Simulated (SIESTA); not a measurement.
**A series of single points on CaO₂**

System: CaO₂ (I4/mmm, 3 atoms in the cell).
Method: Kohn-Sham DFT of a periodic cell, PBE, PseudoDojo 0.4 standard, converted to PSML, no spin polarisation (SIESTA 5.4.2).

The 7 runs differ only in the geometry, by an even scaling of the cell at fixed fractional positions. The structure derives from a Materials Project entry.

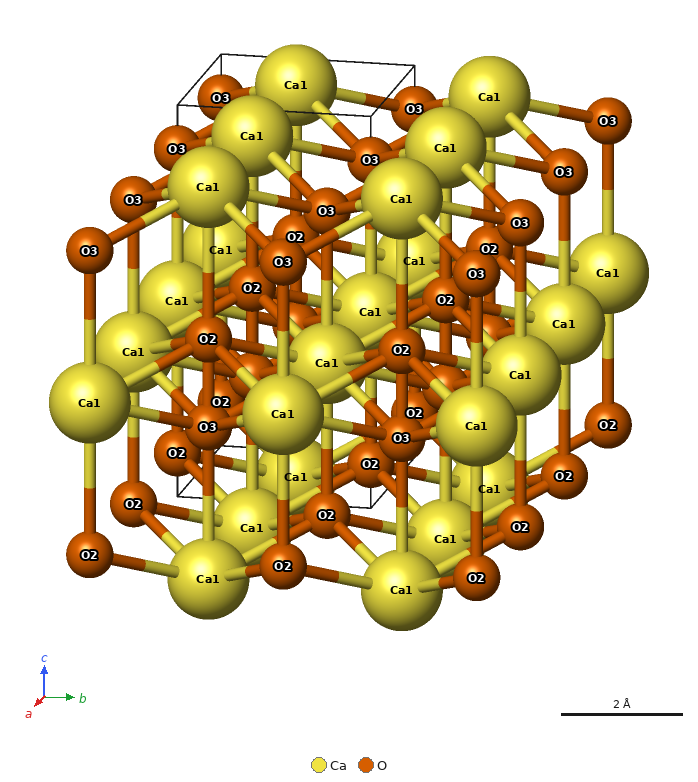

Figure 1. The structure of run 4 (ball-and-stick view of the cell 2 times as large as that of the calculation, set on its symmetry axes, repeated 3 × 2 × 1, seen slightly off an axis; atoms are numbered from 1 in the order of the input).

## Input file of run 4
```
SystemName                      CaO2
SystemLabel                     CaO2
NumberOfSpecies                 2
NumberOfAtoms                   3
%block ChemicalSpeciesLabel
  1  20 Ca
  2   8 O
%endblock ChemicalSpeciesLabel

UseStructFile                   true

%block kgrid.MonkhorstPack
   11   0   0  0.0
    0  11   0  0.0
    0   0  11  0.0
%endblock kgrid.MonkhorstPack
XC.Functional                   GGA
XC.Authors                      PBE
PAO.BasisSize                   DZP
PAO.EnergyShift                 0.002 Ry
Mesh.Cutoff                     800 Ry
OccupationFunction              FD
ElectronicTemperature           0.05 eV
MaxSCFIterations                120
SCF.MustConverge                false
SCF.Mixer.Method                Pulay
SCF.Mixer.Weight                0.25
SCF.Mixer.History               8
SCF.DM.Tolerance                5.0e-05
SCF.H.Tolerance                 1.0e-03 eV
WriteForces                     true
Charge.Mulliken                 end
%block PAO.Basis
  Ca 5
  n=3 0 1
    3.662
  n=4 0 2
    9.500 0.000
  n=3 1 1
    4.240
  n=4 1 1
    9.500
  n=3 2 1
    7.000
%endblock PAO.Basis
```

## File CaO2.STRUCT_IN of run 4
```
  -1.6401221511     1.6401221511     3.3575684600
   1.6401221511    -1.6401221511     3.3575684600
   1.6401221511     1.6401221511    -3.3575684600
3
1  20    0.5000000000     0.5000000000     0.0000000000
2   8    0.1120490200     0.1120490200     0.0000000000
2   8    0.8879509800     0.8879509800     0.0000000000
```

Command:
```bash
siesta CaO2.fdf > CaO2.out 2>&1
```

Lattice vectors (Å) and fractional positions of run 4:
```
  -1.640122    1.640122    3.357568
   1.640122   -1.640122    3.357568
   1.640122    1.640122   -3.357568
Ca  0.500000  0.500000  0.000000
O   0.112049  0.112049 -0.000000
O   0.887951  0.887951 -0.000000
```

Run 5 differs from it as follows:
```diff
-  -1.6401221511     1.6401221511     3.3575684600
-   1.6401221511    -1.6401221511     3.3575684600
-   1.6401221511     1.6401221511    -3.3575684600
+  -1.6509842037     1.6509842037     3.3798046607
+   1.6509842037    -1.6509842037     3.3798046607
+   1.6509842037     1.6509842037    -3.3798046607
```

## Results, with one run withheld

| run | volume per atom (Å³) | free energy per atom, from the lowest run given (meV) | pressure (GPa) | gap on the mesh (eV) |
| --- | --- | --- | --- | --- |
| 1 | 11.320 | 41.28 | 12.29 | 2.94 |
| 2 | 11.561 | 25.13 | 9.25 | 2.98 |
| 3 | 11.802 | 13.33 | 6.49 | 2.93 |
| 4 | 12.042 | 5.45 | 4.02 | 2.84 |
| 5 | 12.283 | ? | ? | ? |
| 6 | 12.524 | 0.00 | −0.26 | 2.66 |
| 7 | 12.765 | 1.81 | −2.08 | 2.57 |

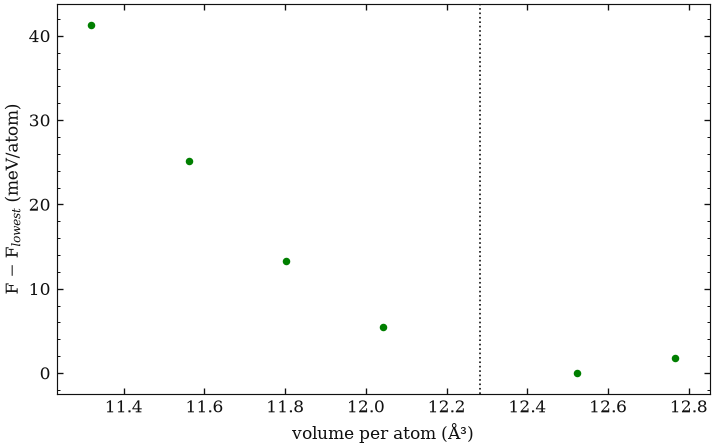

Figure 2. Free energy per atom of the runs given; the dotted line marks run 5.

Fit the runs given and predict run 5.

A cubic polynomial in V^(−2/3) (the Birch–Murnaghan form), fitted to the 6 runs given, misses them by at most 0.01 meV per atom. With x = V^(−2/3) − 0.19095 Å⁻², it reads F = 7.0064 + 2705.1 x + 2.6005e+05 x² + 11792 x³ (meV per atom). At run 5 it gives 1.11 meV per atom, and the run itself gives 1.11. The slope of the fit gives a pressure −dF/dV of 1.78 GPa there, and the run prints 1.77 GPa. The fit has its minimum at 12.492 Å³ per atom, where V d²F/dV² gives 102 GPa. Cell shape and fractional positions are held, so this is the stiffness under even scaling; the relaxed bulk modulus wasn't computed. The gap on the mesh lies between 2.57 eV (run 7) and 2.98 eV (run 2); run 5 has 2.75 eV. These are gaps of this functional on this mesh, which can miss the band edges; they aren't the measured gap.

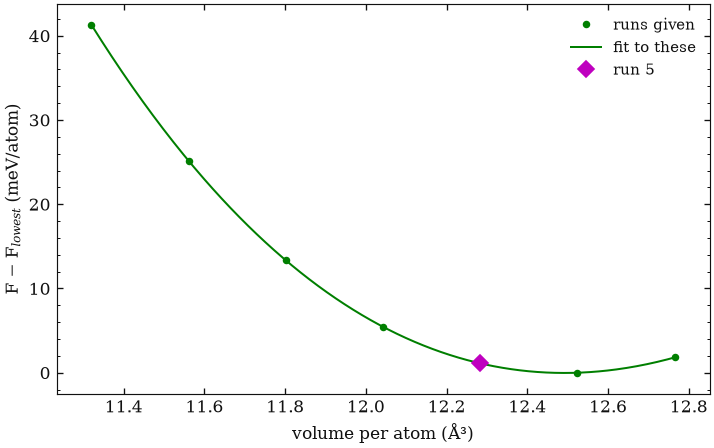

Figure 3. The fit and the withheld run.

## Some lines of the output (run 5)
```
[...]
outcell: Cell volume (Ang**3)        :     36.8500
stepf: Fermi-Dirac step function
siesta: Etot    =     -1953.275167
siesta: FreeEng =     -1953.275167
        iscf     Eharris(eV)        E_KS(eV)     FreeEng(eV)     dDmax    Ef(eV) dHmax(eV)
siesta: E_KS(eV) =            -1954.2646
siesta: E_KS - E_eggbox =     -1954.2646
siesta: Etot    =     -1954.264650
siesta: FreeEng =     -1954.264650
siesta:         Fermi =      -6.740110
siesta: Cell volume =         36.849995 Ang**3
    Orbital volume contribution        =           2.583517 eV
```

Notes: Points of doubt noted for this run: mulliken charges of long orbitals. With a small basis of atomic orbitals these values can differ much from converged plane-wave results.

Time and hardware: 7 timed runs behind this (PBE single point; inputs of 3 atoms) needed 71 to 92 s of wall time each (median 81 s), on one thread of Arm Neoverse V1. Launch command of the longest: `siesta < CaO2.fdf > CaO2.out 2>&1`. The hosts were shared with other jobs.
